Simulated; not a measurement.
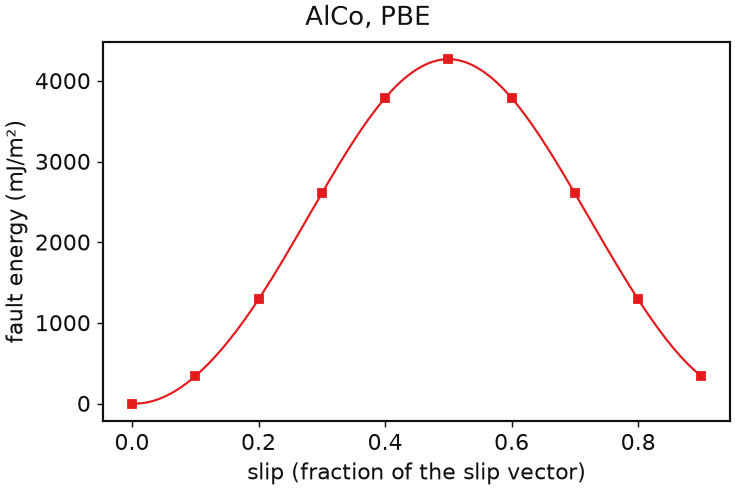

The figure shows the fault energy against slip for AlCo, space group Pm-3m (No. 221).

Structure:
```yaml
crystal:
  lattice:
    - [0.00000, -2.85190, 0.00000]
    - [0.00000, 0.00000, -2.85190]
    - [8.55571, 0.00000, 0.00000]
  atoms:
    - { symbol: Al, position: [0.00000, 0.00000, 0.24998] }
    - { symbol: Al, position: [0.00000, 0.00000, 0.58332] }
    - { symbol: Al, position: [0.00000, 0.00000, 0.91665] }
    - { symbol: Co, position: [0.50000, 0.50000, 0.08332] }
    - { symbol: Co, position: [0.50000, 0.50000, 0.41665] }
    - { symbol: Co, position: [0.50000, 0.50000, 0.74998] }
```

Computed with an electronic-structure code: rigid slide of a crystal across a plane by tilting cell vector c, one fault a cell, unrelaxed, by plane-wave density functional theory with PAW datasets, free energies less that of the undisturbed cell; scalar-relativistic. Level: PBE, no spin polarisation.

- wave cutoff: 420 eV
- k mesh: 21×21×7
- occupations: Gaussian
- smearing width: 0.15 eV
- k shift: (0, 0, 0) (mesh steps)
- start: relaxed
- height of the cut: 0 (fraction of cell vector c)
- slip vector: (1, 0) (multiples of cell vectors a and b)

The points at slip 0.6, 0.7, 0.8 and 0.9 follow from computed ones by symmetry.

From this curve and the settings, what does the calculation give for the shear traction at the same points?

The shear traction goes from 0.00 GPa at slip 0.0 to −23.45 GPa at 0.9, not monotonically, with a high of 47.25 GPa at 0.3 and a low of −47.25 GPa at 0.7.

| slip (fraction of the slip vector) | shear traction (GPa) |
| --- | --- |
| 0.0 | 0.00 |
| 0.1 | 23.45 |
| 0.2 | 41.91 |
| 0.3 | 47.25 |
| 0.4 | 32.08 |
| 0.5 | 0.00 |
| 0.6 | −32.08 |
| 0.7 | −47.25 |
| 0.8 | −41.91 |
| 0.9 | −23.45 |

Limits of the calculation: no spin polarisation, a magnetic state may lie lower.

Cost: 6 of the runs behind this (PBE single point; inputs of 6 atoms) needed 7.2 to 50 s of wall time each (median 40 s), on 2 threads of Intel Xeon 6975P-C (Granite Rapids). Launch command: `dft run input.yaml --threads 2 --pin off --max-ram 5120MiB --backend cpu --events-out ev --progress --plain --runs-dir out`. The hosts were shared, so the times are rough. The program was a development build.
